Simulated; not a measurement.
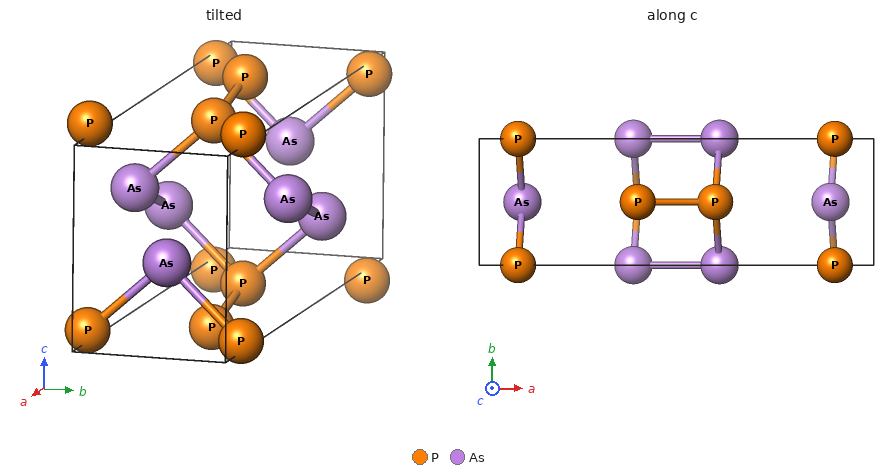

Shown here is a ball-and-stick view of the crystal, taken slightly off an axis and along the c axis. The conventional unit cell is drawn as a box.

AsP, space group C2/m (No. 12), a = 10.893 Å, b = 3.488 Å, c = 4.542 Å, α = 90.00°, β = 91.95°, γ = 90.00°. Provenance: a structure listed in the Materials Project. Earlier steps of the study may have refined or changed the cell and positions. An electronic-structure calculation with the program was run on it.

This one geometry was computed with an electronic-structure code (DFT, plane waves, PAW) at four levels of theory: r2SCAN, HSE06, LDA and PBE0.

### Which level gives the highest pressure at this volume, and what does that say about its equilibrium volume?

Highest: r2SCAN (0.8 GPa), which points to the largest equilibrium volume. Lowest, with the smallest volume: LDA (-2.1 GPa). Levels within 0.5 GPa of each other can't be told apart.

### How does the band gap change with the level of theory?

LDA: a gap of 0.07 eV, direct; r2SCAN: a gap of 0.12 eV, direct; HSE06: a gap of 0.44 eV, direct; PBE0: a gap of 1.06 eV, direct.

### Collect the results in a table.

| level | cutoff (eV) | k-mesh of the run's cell | gap (eV) | pressure (GPa) |
| --- | --- | --- | --- | --- |
| r2SCAN | 500 | 8×8×6 | 0.12 | 0.8 |
| HSE06 | 420 | 6×6×4 | 0.44 | -0.1 |
| LDA | 420 | 8×8×6 | 0.07 | -2.1 |
| PBE0 | 420 | 6×6×4 | 1.06 | -0.2 |

Gaps are taken on the k-mesh or band path of each run.

Wall times with 4 atoms in the input: LDA single point, 14 s; r2SCAN single point, 33 s; PBE0 single point, 7.1 min; HSE06 single point, 7.2 min. They ran on 2 threads of Arm Neoverse N1. Launch command: `dft run input.yaml --threads 2 --pin off --max-ram 2211MiB --backend cpu --events-out ev --progress --plain --runs-dir out`. Each time covers all that its run computed. The hosts were shared, and the program was a development build.
